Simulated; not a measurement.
## MoN$_{2}$: a failed or faulty run and its cure

System: MoN$_{2}$ (Cmmm, 6 atoms in the cell).
Method of the first run: DFT, lda+u, plane waves, PAW.

The structure derives from a Materials Project entry. Text and figures count atoms from 1; the logs count them from 0 in places.

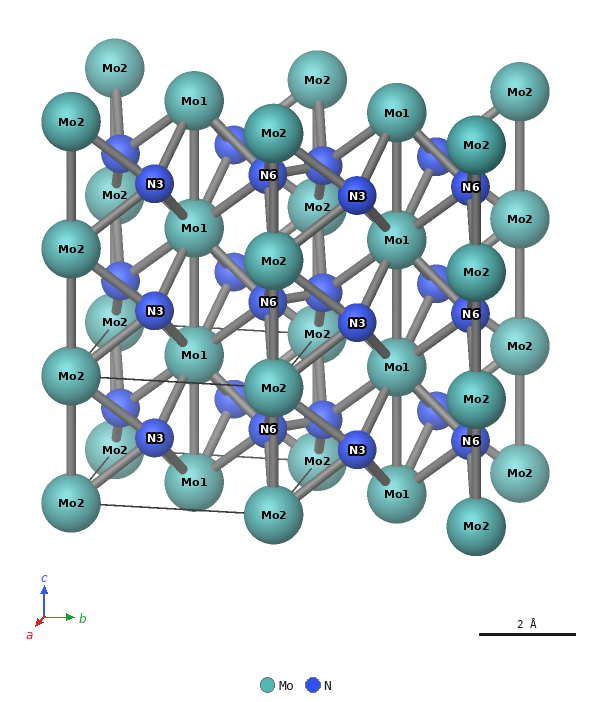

The structure (ball-and-stick view of the cell of the calculation, repeated 1 × 2 × 3, seen slightly off an axis; atoms are numbered from 1 in the order of the input).

**Input, the first run**
```yaml
crystal:
  lattice:
    - [4.3330619473, 0.0108326549, 0.0]
    - [0.0108326549, 4.3330619473, 0.0]
    - [0.0, 0.0, 2.7518917152]
  atoms:
    - { symbol: Mo, position: [0.5, 0.5, 0.0] }
    - { symbol: Mo, position: [0.0, 0.0, 0.0] }
    - { symbol: "N", position: [0.8879039728, 0.3879039728, 0.5] }
    - { symbol: "N", position: [0.1120960272, 0.6120960272, 0.5] }
    - { symbol: "N", position: [0.3879039728, 0.1120960272, 0.5] }
    - { symbol: "N", position: [0.6120960272, 0.8879039728, 0.5] }
basis:
  ecutwfc: 420
kpoints:
  mp_grid: { grid: [12, 12, 18] }
hamiltonian:
  xc: lda+u
scf:
  occupations: { method: gaussian, width: 0.15 }
  max_iter: 50
output:
  forces: true
  eigenvalues: true
  stress: true
```

Command:
```bash
dft run input.yaml --threads 1 --pin off --max-ram 2560MiB --backend cpu --events-out ev --progress --plain --runs-dir out
```

Hardware: 1 thread of Intel Xeon (Granite Rapids), 192 GiB of memory available, shared host.

**Output (the first run)**
```
Error: YAML parse error: error: line 18 column 7: hamiltonian.xc: unknown variant `lda+u`, expected one of `lda`, `lda-pw`, `pw92`, `pbe`, `pbesol`, `rpbe`, `revpbe`, `blyp`, `pbe0`, `revpbe0`, `b3lyp`, `b3lyp5`, `hse06`, `wpbeh`, `hiss`, `lc_wpbe`, `cam_b3lyp`, `hf`, `r2scan`, `r2scanh`, `r2scan0`, `r2scan50`
  --> <input>:18:7
   |
16 |   mp_grid: { grid: [12, 12, 18] }
17 | hamiltonian:
18 |   xc: lda+u
   |       ^ hamiltonian.xc: unknown variant `lda+u`, expected one of `lda`, `lda-pw`, `pw92`, `pbe`, `pbesol`, `rpbe`, `revpbe`, `blyp`, `pbe0`, `revpbe0`, `b3lyp`, `b3lyp5`, `hse06`, `wpbeh`, `hiss`, `lc_wpbe`, `cam_b3lyp`, `hf`, `r2scan`, `r2scanh`, `r2scan0`, `r2scan50`
19 | scf:
20 |   occupations: { method: gaussian, width: 0.15 }
   |
```

Question: What went wrong, and how is the input to be mended?

Answer: The input was spoiled on purpose: an unknown functional (`hamiltonian.xc`). The program refused the input: “YAML parse error: error: line 18 column 7: hamiltonian.xc: unknown variant `lda+u`, expected one of `lda`, `lda-pw`, `pw92`, `pbe`, `pbesol`, `rpbe`, `revpbe`, `blyp`, `pbe0`, `revpbe0`, `b3lyp`, `b3lyp5`, `hse06`, `wpbeh`, `hiss`, `lc_wpbe`, `cam_b3lyp`, `hf`, `r2scan`, `r2scanh`, `r2scan0`, `r2scan50` --> …”

A run of the same system that converges differs from this input as follows (lines with − go, lines with + come):
```diff
-  xc: lda+u
+  xc: pbe
-  max_iter: 50
```

**Output, shortened to warnings, some set-up lines, iterations and results (the second run)**
```
Basis set: ecut = 420 eV, 1021 PW (Γ), exchange–correlation on 60×60×40 points (8 copies of the dense FFT grid, shifted against one another)
Symmetry: 8 space group operations
k-points: 430 of 2592
Initial density: superposition of atomic densities (neutral atoms: chi_scale 0, normalization atom), corrected by the library's trained network
[...]
SCF iter   1: F=—  HF=-11447.436469 eV  |F-HF|=—  |Δ(HF+E_count)|=         —  Δρ=1.83e-2  dr2=2.00e-1  ethr=1.77e-3  ⟨swp⟩=5.0  Hψ=53275  notcnv=0
SCF iter   2: F=—  HF=-11447.410705 eV  |F-HF|=—  |Δ(HF+E_count)|=   2.58e-2  Δρ=8.63e-3  dr2=4.34e-2  ethr=4.17e-4  ⟨swp⟩=1.0  Hψ=16340  notcnv=0
SCF iter   3: F=—  HF=-11447.404028 eV  |F-HF|=—  |Δ(HF+E_count)|=   6.68e-3  Δρ=1.78e-3  dr2=8.45e-4  ethr=9.05e-5  ⟨swp⟩=2.1  Hψ=16070  notcnv=0
SCF iter   4: F=—  HF=-11447.403881 eV  |F-HF|=—  |Δ(HF+E_count)|=   1.47e-4  Δρ=2.51e-4  dr2=3.42e-5  ethr=1.76e-6  ⟨swp⟩=2.6  Hψ=19638  notcnv=0
SCF iter   5: F=—  HF=-11447.403985 eV  |F-HF|=—  |Δ(HF+E_count)|=   1.04e-4  Δρ=6.31e-5  dr2=1.87e-6  ethr=7.13e-8  ⟨swp⟩=2.1  Hψ=18396  notcnv=0
SCF iter   6: F=—  HF=-11447.403985 eV  |F-HF|=—  |Δ(HF+E_count)|=   1.54e-7  Δρ=1.28e-5  dr2=1.12e-7  ethr=3.89e-9  ⟨swp⟩=2.7  Hψ=20254  notcnv=0
SCF iter   7: F=-11447.403985 eV  HF=-11447.403985 eV  |F-HF|=2.35e-10  |Δ(HF+E_count)|=   2.66e-9  Δρ=2.76e-6  dr2=3.84e-9  ethr=2.08e-10  ⟨swp⟩=7.5  Hψ=47478  notcnv=0
SCF 1 converged in 7 iterations: F = -11447.403985 eV  dr2 = 3.84e-9
SCF converged after 7 iterations
Free energy (F): -11447.403985 eV
Harris-Foulkes:  -11447.403985 eV  (|F-HF|=2.35e-10)
Internal energy: -11447.383405 eV  (E = F + TS)
E sigma→0 (E₀):  -11447.393695 eV
Entropy (-TS):   -0.020580 eV (-3.430 meV/atom)
Fermi energy:    19.103222 eV
--- Per-component energies (eV) ---
  E_band       = -12.665243
  E_kinetic    = 1408.822535
  E_local      = -2010.179178  (includes V_loc(G=0)·N_el)
  E_nonlocal   = 466.592904
  E_hartree    = 624.272901
  E_xc         = -607.886605
  E_vxc        = -764.735057  (∫ρ·V_xc dr)
  E_paw        = -6909.735628  (= ΣΔE_a)
  E_vpaw       = -361.711911  (= ΣTr[D̂ρ^β])
  E_aug_tail   = 0.000385  (compensation charges beyond the density's cutoff)
  E_ewald      = -4419.270718
  E_smearing   = -0.020580  (= −TS)
  E_closure    = -0.000000  (closes the sum)
  Σ components = -11447.403985   (vs F -11447.403985, Δ=0.00e0)
--- Forces (eV/Å), atoms counted from 1 ---
  atom   1  Mo    -0.00000000     0.00000000     0.00000000
  atom   2  Mo     0.00000000     0.00000000     0.00000000
  atom   3  N      0.03608878     0.03608878     0.00000000
  atom   4  N     -0.03608878    -0.03608878     0.00000000
  atom   5  N     -0.02897834     0.02897834     0.00000000
  atom   6  N      0.02897834    -0.02897834     0.00000000
  max |Σ_I F_I| component: 3.47e-18 eV/Å
--- Stress (GPa, compression-positive) ---
        0.088418      -1.387943       0.000000
       -1.387943       0.088418       0.000000
        0.000000       0.000000       0.141508
  P = ⅓ Tr σ = 0.1061 GPa (1.061 kbar)
```

**The two runs side by side**

```tsv
quantity	the first run	the second run
outcome	refused	converged
free energy per atom (eV)	–	−1907.9007
gap on the mesh (eV)	–	0.00
pressure (GPa)	–	0.11
volume per atom (Å³)	–	8.61
largest force (eV/Å)	–	0.051
SCF iterations	–	7
irreducible k-points	–	430
plane waves at Γ	–	1021
```
